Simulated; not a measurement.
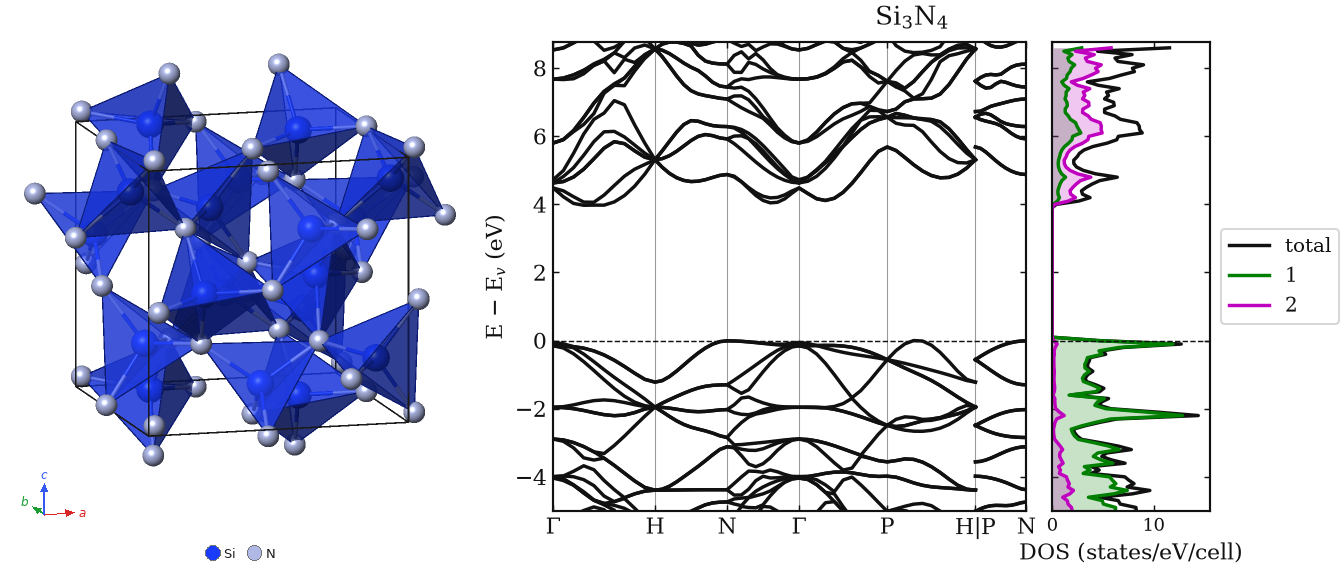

Band structure and density of states, beside the structure. Energies are counted from the top of the valence band. The partial curves are projected on Löwdin-orthogonalised atomic shells.

System: Si₃N₄, space group I-43d (No. 220), 14 atoms in the cell.

DFT PBEsol, scalar-relativistic, plane waves, PAW, no spin polarisation, 6×6×6 k mesh, 420 eV cutoff, Gaussian smearing of 0.02 eV.

**The numbered curves are projections. Which is which? The candidates: N, Si.**

1 is N; 2 is Si.

**Read off the fundamental gap and say whether it is direct.**

The material is gapped. The gap along this path is 3.97 eV and indirect, from the valence-band top between P and H to the conduction-band bottom between Γ and H; the smallest direct gap is 4.14 eV, between N and Γ.

The PBEsol single point behind this (14 atoms in its input) needed 14 s of wall time on 4 threads of virtual AMD Turin (Zen 5), with a peak memory of 0.77 GiB. The host was shared, and the program was a development build.
